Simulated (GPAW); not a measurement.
# ZrRu (Pm-3m) in GPAW: equation of state

How stiff is ZrRu in PBE, and what volume does it want? The cell is scaled to several volumes.

All numbers are computed with GPAW 26.7.0; they aren't measurements. Logs are shortened: lines on timing, memory, paths and dates and some standing lists are left out, and cuts for length are marked. The log counts tension as positive stress, the text compression.

**1. The structure**

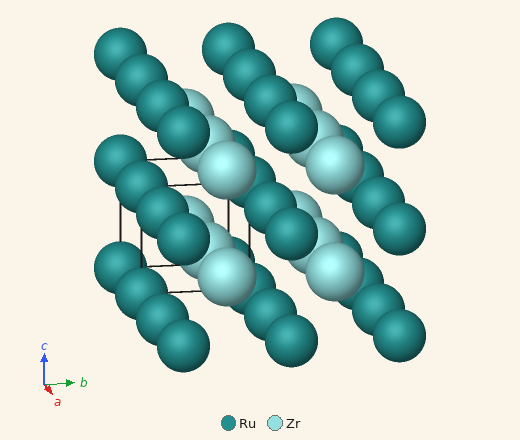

The structure, seen slightly off an axis (ruthenium teal, zirconium light teal).

**2. Equation of state, PBE**

Contents of run.py:

```python
from ase.eos import EquationOfState
from ase.io import Trajectory, read
from ase.units import GPa
from gpaw import GPAW, PW

atoms = read('ZrRu.xyz')

traj = Trajectory('eos.traj', 'w')
volumes, energies = [], []
for x in [0.94, 0.96, 0.98, 1.0, 1.02, 1.04, 1.06]:
    a = atoms.copy()
    a.set_cell(atoms.cell * x**(1 / 3), scale_atoms=True)
    calc = GPAW(mode=PW(600),
                xc='PBE',
                kpts={'size': (8, 8, 8), 'gamma': True},
                occupations={'name': 'fermi-dirac', 'width': 0.05},
                nbands=27,
                convergence={'density': 1e-05, 'energy': 1e-05},
                maxiter=150,
                txt=f'eos-{x:.2f}.txt')
    a.calc = calc
    energies.append(a.get_potential_energy(force_consistent=True))
    volumes.append(a.get_volume())
    p = -a.get_stress()[:3].mean() / GPa
    calc.write(f'eos-{x:.2f}.gpw')
    traj.write(a)
    print(f'{x:.2f} {volumes[-1]:10.4f} A^3 {energies[-1]:14.6f} eV {p:9.3f} GPa', flush=True)

v0, e0, B = EquationOfState(volumes, energies, eos='birchmurnaghan').fit()
print(f'V0 = {v0:.4f} A^3, E0 = {e0:.6f} eV, B0 = {B / GPa:.2f} GPa')
```

Contents of ZrRu.xyz:

```xyz
2
Lattice="3.2530000000 0.0000000000 0.0000000000 0.0000000000 3.2530000000 0.0000000000 0.0000000000 0.0000000000 3.2530000000" Properties=species:S:1:pos:R:3 pbc="T T T"
Ru     0.0000000000      0.0000000000      0.0000000000
Zr     1.6265000000      1.6265000000      1.6265000000
```

Potentials or basis: GPAW PAW data sets (gpaw-data 1.2.1), pw.

Run with:

```
$ OMP_NUM_THREADS=1 python run.py
```

What it wrote:

```text
__  _  _
 | _ |_)|_||  |
 |__||  | ||/\| - 26.7.0

Input parameters:
  mode=PW(ecut=600.0),
  convergence={'density': 1e-05, 'energy': 1e-05},
  kpts=MonkhorstPack(size=(8, 8, 8), gamma=True),
  maxiter=150,
  nbands=27,
  occupations=Occupations(name='fermi-dirac', width=0.05),
  xc=XC(name='PBE')

Diagonalizing LCAO Hamiltonian
Converting LCAO to pw mode
   .-------.
  /|       |
 * |       |
 | |  Zr   |
 | .-------.
 |/       /
 Ru------*

Atoms  # Å, Bohr magnetons
|   | symbol |        x |        y |        z |    initial magnetic moments |
|---|--------|----------|----------|----------|-----------------------------|
| 0 |     Ru | 0.000000 | 0.000000 | 0.000000 | ( 0.0000,  0.0000,  0.0000) |
| 1 |     Zr | 1.593297 | 1.593297 | 1.593297 | ( 0.0000,  0.0000,  0.0000) |

Unit cell  # Å
| periodic |        x |        y |        z |  lengths |    angles |
|----------|----------|----------|----------|----------|-----------|
|      yes | 3.186594 | 0.000000 | 0.000000 | 3.186594 | 90.000000 |
|      yes | 0.000000 | 3.186594 | 0.000000 | 3.186594 | 90.000000 |
|      yes | 0.000000 | 0.000000 | 3.186594 | 3.186594 | 90.000000 |

Number of symmetries: 48
Symmetry operations  # r_c * U_cc + t_c -> r_c
|    | kind |            matrix            |
|----|------|------------------------------|
|  0 |  E   |  1, 0, 0,  0, 1, 0,  0, 0, 1 |
|  1 |  σ   |  1, 0, 0,  0, 1, 0,  0, 0,-1 |
|  2 |  σ   |  1, 0, 0,  0, 0, 1,  0, 1, 0 |
|  3 |  C4  |  1, 0, 0,  0, 0, 1,  0,-1, 0 |
|  4 |  C4  |  1, 0, 0,  0, 0,-1,  0, 1, 0 |
|  5 |  σ   |  1, 0, 0,  0, 0,-1,  0,-1, 0 |
|  6 |  σ   |  1, 0, 0,  0,-1, 0,  0, 0, 1 |
|  7 |  C2  |  1, 0, 0,  0,-1, 0,  0, 0,-1 |
|  8 |  σ   |  0, 1, 0,  1, 0, 0,  0, 0, 1 |
|  9 |  C2  |  0, 1, 0,  1, 0, 0,  0, 0,-1 |
| 10 |  C3  |  0, 1, 0,  0, 0, 1,  1, 0, 0 |
| 11 |  S6  |  0, 1, 0,  0, 0, 1, -1, 0, 0 |
| 12 |  S6  |  0, 1, 0,  0, 0,-1,  1, 0, 0 |
| 13 |  C3  |  0, 1, 0,  0, 0,-1, -1, 0, 0 |
| 14 |  C4  |  0, 1, 0, -1, 0, 0,  0, 0, 1 |
| 15 |  S4  |  0, 1, 0, -1, 0, 0,  0, 0,-1 |
| 16 |  C3  |  0, 0, 1,  1, 0, 0,  0, 1, 0 |
| 17 |  S6  |  0, 0, 1,  1, 0, 0,  0,-1, 0 |
| 18 |  σ   |  0, 0, 1,  0, 1, 0,  1, 0, 0 |
| 19 |  C4  |  0, 0, 1,  0, 1, 0, -1, 0, 0 |
| 20 |  C2  |  0, 0, 1,  0,-1, 0,  1, 0, 0 |
| 21 |  S4  |  0, 0, 1,  0,-1, 0, -1, 0, 0 |
| 22 |  S6  |  0, 0, 1, -1, 0, 0,  0, 1, 0 |
| 23 |  C3  |  0, 0, 1, -1, 0, 0,  0,-1, 0 |
| 24 |  S6  |  0, 0,-1,  1, 0, 0,  0, 1, 0 |
| 25 |  C3  |  0, 0,-1,  1, 0, 0,  0,-1, 0 |
| 26 |  C4  |  0, 0,-1,  0, 1, 0,  1, 0, 0 |
| 27 |  σ   |  0, 0,-1,  0, 1, 0, -1, 0, 0 |
| 28 |  S4  |  0, 0,-1,  0,-1, 0,  1, 0, 0 |
| 29 |  C2  |  0, 0,-1,  0,-1, 0, -1, 0, 0 |
| 30 |  C3  |  0, 0,-1, -1, 0, 0,  0, 1, 0 |
| 31 |  S6  |  0, 0,-1, -1, 0, 0,  0,-1, 0 |
| 32 |  C4  |  0,-1, 0,  1, 0, 0,  0, 0, 1 |
| 33 |  S4  |  0,-1, 0,  1, 0, 0,  0, 0,-1 |
| 34 |  S6  |  0,-1, 0,  0, 0, 1,  1, 0, 0 |
| 35 |  C3  |  0,-1, 0,  0, 0, 1, -1, 0, 0 |
| 36 |  C3  |  0,-1, 0,  0, 0,-1,  1, 0, 0 |
| 37 |  S6  |  0,-1, 0,  0, 0,-1, -1, 0, 0 |
| 38 |  σ   |  0,-1, 0, -1, 0, 0,  0, 0, 1 |
| 39 |  C2  |  0,-1, 0, -1, 0, 0,  0, 0,-1 |
| 40 |  σ   | -1, 0, 0,  0, 1, 0,  0, 0, 1 |
| 41 |  C2  | -1, 0, 0,  0, 1, 0,  0, 0,-1 |
| 42 |  C2  | -1, 0, 0,  0, 0, 1,  0, 1, 0 |
| 43 |  S4  | -1, 0, 0,  0, 0, 1,  0,-1, 0 |
| 44 |  S4  | -1, 0, 0,  0, 0,-1,  0, 1, 0 |
| 45 |  C2  | -1, 0, 0,  0, 0,-1,  0,-1, 0 |
| 46 |  C2  | -1, 0, 0,  0,-1, 0,  0, 0, 1 |
| 47 |  i   | -1, 0, 0,  0,-1, 0,  0, 0,-1 |

BZ-sampling:
  Number of BZ points: 512
  Number of IBZ points: 35

  Monkhorst-Pack size: [8, 8, 8]
  Monkhorst-Pack shift: [0.0625, 0.0625, 0.0625]

K-points  # in reciprocal-cell coordinates
|     |                                coordinates |     weight |
|-----|--------------------------------------------|------------|
|   0 | (  0.00000000,   0.00000000,   0.00000000) | 0.00195312 |
|   1 | (  0.12500000,   0.00000000,   0.00000000) | 0.01171875 |
|   2 | (  0.12500000,   0.12500000,   0.00000000) | 0.02343750 |
|   3 | (  0.12500000,   0.12500000,   0.12500000) | 0.01562500 |
|   4 | (  0.25000000,   0.00000000,   0.00000000) | 0.01171875 |
|   5 | (  0.25000000,   0.12500000,   0.00000000) | 0.04687500 |
|   6 | (  0.25000000,   0.12500000,   0.12500000) | 0.04687500 |
|   7 | (  0.25000000,   0.25000000,   0.00000000) | 0.02343750 |
|   8 | (  0.25000000,   0.25000000,   0.12500000) | 0.04687500 |
|   9 | (  0.25000000,   0.25000000,   0.25000000) | 0.01562500 |
| ... |                                            |            |
|  34 | (  0.50000000,   0.50000000,   0.50000000) | 0.00195312 |

Plane wave coefficients: 1108
Cutoff: 600.0 eV

Spin-components: 1 (collinear spins)
Bands:           27
Projectors:      12
Spin-degeneracy: 2
Datatype:        complex128

Density:
  Valence electrons: 28.0
  Components: 1
  Grid points: [20 20 20]
  Charge: 0.0  # |e|

Potential:
  Grid points: [20 20 20]

species:
  Ru:
    name:    Ruthenium
    Z:       44.0
    valence: 16
    core:    28
    charge:  0.0  # [|e|]
    compensation charges:
      type: gauss
      rc: 0.39  # [Å]
      lmax: 2
    cutoffs:
      filter: 2.16  # [Å]
      core: 1.30  # [Å]
    projectors
    | kind |    occ | energy [eV] | rcut [Å] |
    |------|--------|-------------|----------|
    |   4s |  2.000 |     -76.316 |    1.281 |
    |   5s |  1.000 |      -4.236 |    1.281 |
    |   4p |  6.000 |     -46.423 |    1.286 |
    |   5p |  0.000 |      -0.913 |    1.286 |
    |   4d |  7.000 |      -5.203 |    1.254 |
    |    d |        |      22.008 |    1.254 |

    Using partial waves for Ru as LCAO basis

  Zr:
    name:    Zirconium
    Z:       40.0
    valence: 12
    core:    28
    charge:  0.0  # [|e|]
    compensation charges:
      type: gauss
      rc: 0.40  # [Å]
      lmax: 2
    cutoffs:
      filter: 2.39  # [Å]
      core: 1.59  # [Å]
    projectors
    | kind |    occ | energy [eV] | rcut [Å] |
    |------|--------|-------------|----------|
    |   4s |  2.000 |     -54.478 |    1.323 |
    |   5s |  2.000 |      -4.438 |    1.323 |
    |   4p |  6.000 |     -32.467 |    1.334 |
    |   5p |  0.000 |      -1.470 |    1.334 |
    |   4d |  2.000 |      -3.600 |    1.244 |
    |    d |        |      23.611 |    1.244 |

    Using partial waves for Zr as LCAO basis

Reference energy: -221138.696218  # eV

eigensolver:
  PPCG
  Converge bands: occupied
  niter=2

density mixing:
  MSR1-Mixer
  Pratt-step length: 0.05
  Maximum mixing coefficient: 0.75
  Old densities: 10
  SVD Regularization: 0.005
  Good broyden scale: 1.0
  Trust region scale: 1.0
  Backstep threshold: 4.0
  History deletion threshold: 6.0
  Fourier metric: weight=20.0, sigma=0.015

occupation numbers:
  Fermi-Dirac:
    width: 0.0500  # eV

poisson solver:
  ecut: 4800.0  # eV

xc functional:
  name: PBE with 2 nearest neighbor stencil

convergence criteria:
- Maximum integral of absolute [dens]ity change: 1e-05 electrons / valence electron
- Maximum [total energy] change in last 3 cyles: 1e-05 eV / valence electron
- Maximum integral of absolute [eigenst]ate change: 4e-08 eV^2 / valence electron
maximum number of iterations: 150

SCF iterations
|iter     | |      energy | eigst |  dens |
|---------|-|-------------|-------|-------|
|iter:   1| |  -19.387427 | +0.26 |       |
|iter:   2| |  -18.851313 | -2.15 | -1.07 |
|iter:   3| |  -18.166021 | -1.99 | -1.17 |
|iter:   4| |  -18.074799 | -2.50 | -1.54 |
|iter:   5| |  -18.061215 | -3.04 | -1.82 |
|iter:   6| |  -18.063651 | -3.78 | -2.26 |
|iter:   7| |  -18.062955 | -5.00 | -2.70 |
|iter:   8| |  -18.062966 | -6.64 | -3.54 |
|iter:   9| |  -18.062968c| -7.95c| -4.32 |
|iter:  10| |  -18.062968c| -8.11c| -5.13c|

Converged in 10 steps
Energy contributions relative to reference atoms: (reference = -221138.696218)

Energy contributions:
  Kinetic:          12.360092
  Coulomb:         -14.366032
  Zero:              0.126922
  External:          0.000000
  Xc:              -16.180788
  Entropy:          -0.006323
  Spinorbit:         0.000000
  ----------------------------
  Free energy:     -18.066130
  Extrapolated:    -18.062968

dipole moment: (-11.086858, -11.086858, -11.086858)  # |e|*Ang

Fermi level: 12.799
Eigenvalues  # (at kpt = [0.000, 0.000, 0.000])
| band index |      eig [eV] | occ [0-2] |
|------------|---------------|-----------|
|          0 |       -59.862 |     2.000 |
|        ... |               |           |
|          6 |       -13.790 |     2.000 |
|          7 |       -13.790 |     2.000 |
|          8 |         5.871 |     2.000 |
|          9 |         7.534 |     2.000 |
|         10 |         7.534 |     2.000 |
|         11 |        11.010 |     2.000 |
[... 8 lines left out ...]
|         20 |        21.767 |     0.000 |
|         21 |        21.767 |     0.000 |
|        ... |               |           |
|         26 |        32.666 |     0.000 |

No gap
No difference between direct/indirect transitions

Stress tensor  # eV/Ang^3
|         x |         y |         z |
|-----------|-----------|-----------|
| -0.096186 |  0.000000 |  0.000000 |
|  0.000000 | -0.096186 |  0.000000 |
|  0.000000 |  0.000000 | -0.096186 |

# Writing to eos-0.94.gpw (mode='')
```

Run time: 2.2 min. Hardware: 1 thread of Arm Neoverse V1, shared host; peak memory 0.19 GiB.

What came out:

```
Equilibrium volume                      : 17.42 Å³/atom
Bulk modulus                            : 181 GPa
Pressure derivative of the bulk modulus : 4.4
```

Energy against volume, from the lowest point:
| volume (Å³/atom) | energy (meV/atom) |
| --- | --- |
| 16.179 | 55.91 |
| 16.523 | 27.73 |
| 16.867 | 9.70 |
| 17.212 | 0.75 |
| 17.556 | 0.00 |
| 17.900 | 6.58 |
| 18.244 | 19.81 |

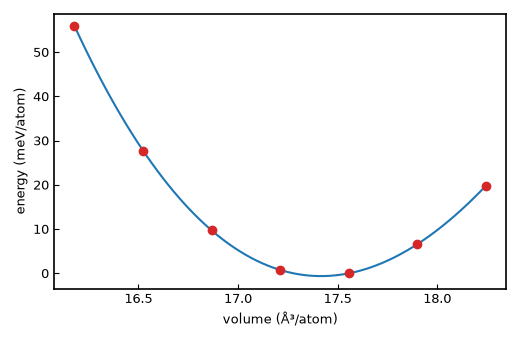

The points and the Birch-Murnaghan fit.

PBE usually gives volumes a little too large and moduli too small. Zero-point motion and thermal expansion aren't in these numbers.
